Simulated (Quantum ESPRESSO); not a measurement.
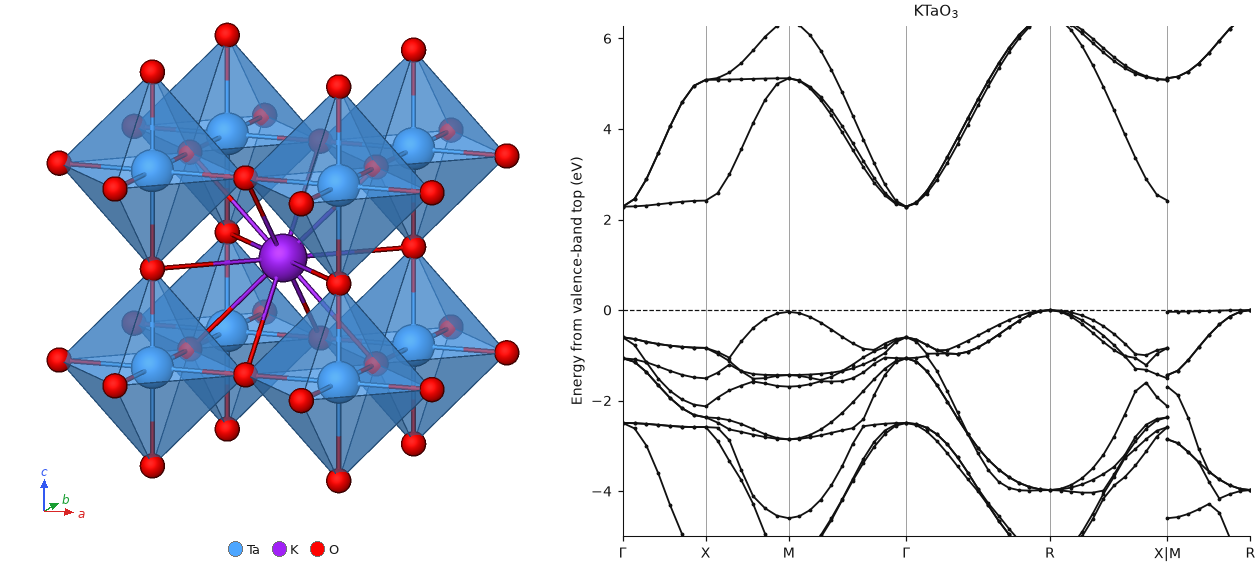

Band structure, beside the structure. Energies are counted from the top of the valence band.

System: cubic perovskite-type KTaO₃, space group Pm-3m (No. 221), 5 atoms in the cell.

```
Ta K O
1.0
     3.98830    0.00000    0.00000
     0.00000    3.98830    0.00000
     0.00000    0.00000    3.98830
Ta K O
1 1 3
Direct
  0.00000 0.00000 0.00000
  0.50000 0.50000 0.50000
  0.00000 0.00000 0.50000
  0.00000 0.50000 0.00000
  0.50000 0.00000 0.00000
```

Quantum ESPRESSO 7.5; r2SCAN, SG15 PBE 1.2, no spin polarisation, no spin-orbit coupling, 5×5×5 k mesh, 1197 eV cutoff.

Question: Read off the fundamental gap and say whether it is direct.

Answer: The bands leave a gap. The gap along this path is 2.28 eV and indirect, from the valence-band top at R to the conduction-band bottom at Γ; the smallest direct gap is 2.88 eV, at Γ. At M the top valence band lies only 0.04 eV lower.

Question: What are the direct gaps at X, Γ and M?

Answer: The direct gaps are 3.25 eV at X, 2.88 eV at Γ and 5.16 eV at M.

Question: How many bands meet at the valence-band top?

Answer: Three bands meet at the valence-band top at R: it is triply degenerate (spin aside).

The potentials were made for another functional. Spin-orbit coupling is left out, which matters for Ta. LDA, GGA and most meta-GGA functionals understate gaps. The cell is at −3 GPa in this functional.

Cost: the r2SCAN band structure behind this (5 atoms in its input) took 3.8 min of wall time on 4 MPI ranks of AMD EPYC 9R45 (Zen 5). The host was shared, so the time is rough.
